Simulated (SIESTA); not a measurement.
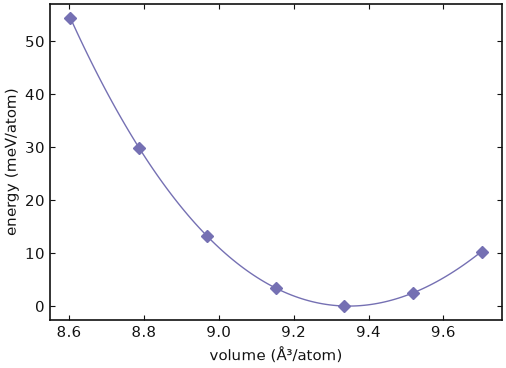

The plot gives the computed energy against volume for C, space group C2/m (No. 12).

Starting cell:
```
CELL_PARAMETERS angstrom
2.12732 -1.22828 0.00000
2.12732 1.22828 0.00000
-1.37907 0.00000 3.50283
ATOMIC_POSITIONS crystal
C 0.16664 0.16664 0.99991
C 0.83336 0.83336 0.00009
```

Method: DFT in numerical atomic orbitals with pseudopotentials, no spin polarisation; energies at scaled volumes of the given cell, shape and fractions fixed, counted from the fit's minimum, third-order Birch-Murnaghan fit (SIESTA 5.4.2). Level: LDA.

- k mesh: 13×13×8
- occupations: Fermi–Dirac
- smearing width: 0.05 eV
- potentials: PseudoDojo 0.4 standard, converted to PSML, two zetas on semicore shells
- program settings: basis DZP, mesh cutoff 500 Ry

From this curve and the settings, what does the calculation give for the pressure at the same points?

The pressure falls from 25.00 GPa at volume 8.6036 Å³/atom to −9.04 GPa at 9.7019 Å³/atom, and changes sign near 9.35 Å³/atom.

```
volume (Å³/atom)  pressure (GPa)
          8.6036           25.00
          8.7866           17.95
          8.9697           11.53
          9.1527            5.68
          9.3358            0.32
          9.5188           -4.57
          9.7019           -9.04
```

Limits of the calculation: mulliken charges mean little with such far-reaching orbitals; the atomic fractions, and in a volume scan the shape, are frozen while scaling, which makes layered, chain and framework solids too stiff.

A run of the LDA equation of state behind this (2 atoms in its input) took 2.9 min of wall time on one thread of Arm Neoverse V1. The host was shared, so the time is rough.
